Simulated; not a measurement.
## Energy of BaRuO₃ along an even scaling of the cell

System: BaRuO₃ (Pm-3m, 5 atoms in the cell).
Method: Kohn-Sham DFT of a periodic cell, PBE, built-in PAW, no spin polarisation.

The 5 runs differ only in the geometry, by an even scaling of the cell at fixed fractional positions. The structure derives from a Materials Project entry.

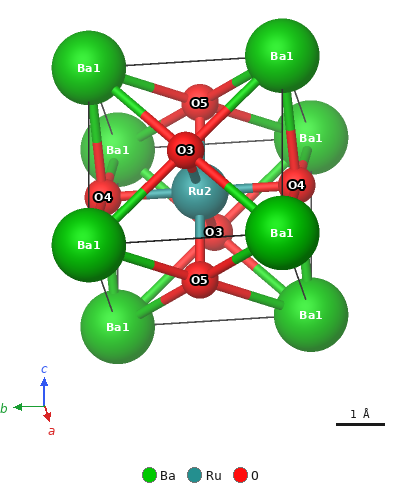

Figure 1. The structure of run 3 (ball-and-stick view of the cell of the calculation, seen at an oblique angle; atoms are numbered from 1 in the order of the input).

**Input of run 3**
```yaml
crystal:
  lattice:
    - [4.0905804929, 0.0, 0.0]
    - [0.0, 4.0905804929, 0.0]
    - [0.0, 0.0, 4.0905804929]
  atoms:
    - { symbol: Ba, position: [0.0, 0.0, 0.0] }
    - { symbol: Ru, position: [0.5, 0.5, 0.5] }
    - { symbol: O, position: [0.0, 0.5, 0.5] }
    - { symbol: O, position: [0.5, 0.0, 0.5] }
    - { symbol: O, position: [0.5, 0.5, 0.0] }
hamiltonian:
  xc: pbe
  pseudopotentials: { kind: paw }
kpoints:
  mp_grid: { grid: [7, 7, 7] }
scf:
  occupations: { method: fermi_dirac, width: 0.05 }
output:
  forces: true
  stress: true
  eigenvalues: true
```

Command:
```bash
dft run input.yaml --threads 2 --pin off --max-ram 5120MiB --backend cpu --events-out ev --progress --plain --runs-dir out
```

Lattice vectors (Å) and fractional positions of run 3:
```
   4.090580    0.000000    0.000000
   0.000000    4.090580    0.000000
   0.000000    0.000000    4.090580
Ba  0.000000  0.000000  0.000000
Ru  0.500000  0.500000  0.500000
O   0.000000  0.500000  0.500000
O   0.500000  0.000000  0.500000
O   0.500000  0.500000  0.000000
```

Run 4 differs from it as follows:
```diff
-    - [4.0905804929, 0.0, 0.0]
-    - [0.0, 4.0905804929, 0.0]
-    - [0.0, 0.0, 4.0905804929]
+    - [4.1171434482, 0.0, 0.0]
+    - [0.0, 4.1171434482, 0.0]
+    - [0.0, 0.0, 4.1171434482]
```

**Results, with one run withheld**

| run | volume per atom (Å³) | free energy per atom, from the lowest run given (meV) | pressure (GPa) |
| --- | --- | --- | --- |
| 1 | 12.616 | 7.29 | 6.28 |
| 2 | 12.884 | 0.00 | 2.47 |
| 3 | 13.689 | 12.12 | −6.77 |
| 4 | 13.958 | ? | ? |
| 5 | 14.226 | 42.81 | −11.37 |

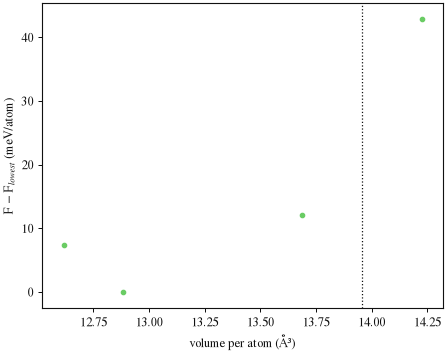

Figure 2. Free energy per atom of the runs given; the dotted line marks run 4.

Fit the runs given and predict run 4.

A quadratic polynomial in V^(−2/3) (the Birch–Murnaghan form), fitted to the 4 runs given, misses them by at most 0.09 meV per atom. With x = V^(−2/3) − 0.17789 Å⁻², it reads F = 1.0358 − 2083.3 x + 4.5498e+05 x² (meV per atom). At run 4 it gives 25.50 meV per atom, and the run itself gives 25.53. The slope of the fit gives a pressure −dF/dV of −9.23 GPa there, and the run prints −9.21 GPa. The fit has its minimum at 13.075 Å³ per atom, where V d²F/dV² gives 161 GPa: the bulk modulus at this level, since symmetry fixes the shape and the positions.

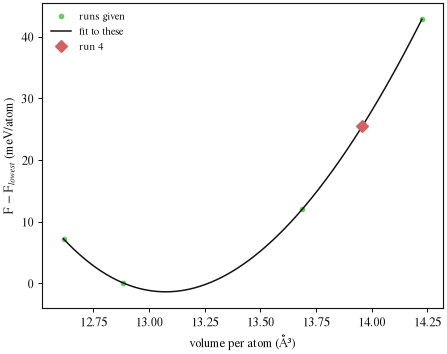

Figure 3. The fit and the withheld run.

**Output, shortened to warnings, some set-up lines, iterations and results (run 4)**
```
Basis set: ecut = 420 eV, 1357 PW (Γ), exchange–correlation on 60×60×60 points (8 copies of the dense FFT grid, shifted against one another)
Symmetry: 48 space group operations
k-points: 20 of 343
Initial density: superposition of atomic densities (neutral atoms: chi_scale 0, normalization atom), corrected by the library's trained network
[...]
SCF iter   1: F=—  HF=-13531.639445 eV  |F-HF|=—  |Δ(HF+E_count)|=         —  Δρ=7.21e-3  dr2=1.55e-2  ethr=1.77e-3  ⟨swp⟩=6.6  Hψ=2461  notcnv=0
SCF iter   2: F=—  HF=-13531.638155 eV  |F-HF|=—  |Δ(HF+E_count)|=   1.29e-3  Δρ=3.78e-3  dr2=3.85e-3  ethr=3.51e-5  ⟨swp⟩=2.0  Hψ=891  notcnv=0
SCF iter   3: F=—  HF=-13531.637746 eV  |F-HF|=—  |Δ(HF+E_count)|=   4.09e-4  Δρ=3.88e-4  dr2=3.57e-5  ethr=8.75e-6  ⟨swp⟩=2.2  Hψ=907  notcnv=0
SCF iter   4: F=—  HF=-13531.637785 eV  |F-HF|=—  |Δ(HF+E_count)|=   3.87e-5  Δρ=8.31e-5  dr2=3.34e-6  ethr=8.12e-8  ⟨swp⟩=2.1  Hψ=982  notcnv=0
SCF iter   5: F=—  HF=-13531.637785 eV  |F-HF|=—  |Δ(HF+E_count)|=   2.59e-7  Δρ=2.20e-5  dr2=3.27e-7  ethr=7.60e-9  ⟨swp⟩=2.0  Hψ=900  notcnv=0
SCF iter   6: F=-13531.637785 eV  HF=-13531.637785 eV  |F-HF|=4.26e-10  |Δ(HF+E_count)|=   1.19e-7  Δρ=6.09e-6  dr2=3.86e-8  ethr=2.27e-10  ⟨swp⟩=6.1  Hψ=2527  notcnv=0
SCF 1 converged in 6 iterations: F = -13531.637785 eV  dr2 = 3.86e-8
SCF converged after 6 iterations
Free energy (F): -13531.637785 eV
Harris-Foulkes:  -13531.637785 eV  (|F-HF|=4.26e-10)
Internal energy: -13531.575869 eV  (E = F + TS)
E sigma→0 (E₀):  -13531.606827 eV
Entropy (-TS):   -0.061916 eV (-12.383 meV/atom)
Fermi energy:    11.797478 eV
--- Per-component energies (eV) ---
  E_band       = -197.957888
  E_kinetic    = 1197.826444
  E_local      = -3281.867726  (includes V_loc(G=0)·N_el)
  E_nonlocal   = 544.581112
  E_hartree    = 1178.495585
  E_xc         = -577.344523
  E_vxc        = -653.777561  (∫ρ·V_xc dr)
  E_paw        = -9158.892932  (= ΣΔE_a)
  E_vpaw       = -361.722181  (= ΣTr[D̂ρ^β])
  E_aug_tail   = 0.007241  (compensation charges beyond the density's cutoff)
  E_ewald      = -3434.381070
  E_smearing   = -0.061916  (= −TS)
  E_closure    = -0.000000  (closes the sum)
  Σ components = -13531.637785   (vs F -13531.637785, Δ=0.00e0)
--- Forces (eV/Å), atoms counted from 1 ---
  atom   1  Ba    -0.00000000     0.00000000     0.00000000
  atom   2  Ru     0.00000000    -0.00000000     0.00000000
  atom   3  O      0.00000000    -0.00000000    -0.00000000
  atom   4  O      0.00000000    -0.00000000     0.00000000
  atom   5  O      0.00000000    -0.00000000     0.00000000
  max |Σ_I F_I| component: 2.58e-28 eV/Å
--- Stress (GPa, compression-positive) ---
       -9.206919       0.000000       0.000000
        0.000000      -9.206919       0.000000
        0.000000       0.000000      -9.206919
  P = ⅓ Tr σ = -9.2069 GPa (-92.069 kbar)
```

Time and hardware: 5 timed runs behind this (PBE single point; inputs of 5 atoms) took 1.6 to 1.7 s of wall time each (median 1.6 s), on 2 threads of Arm Neoverse V1. The hosts were shared with other jobs. The program was a development build.
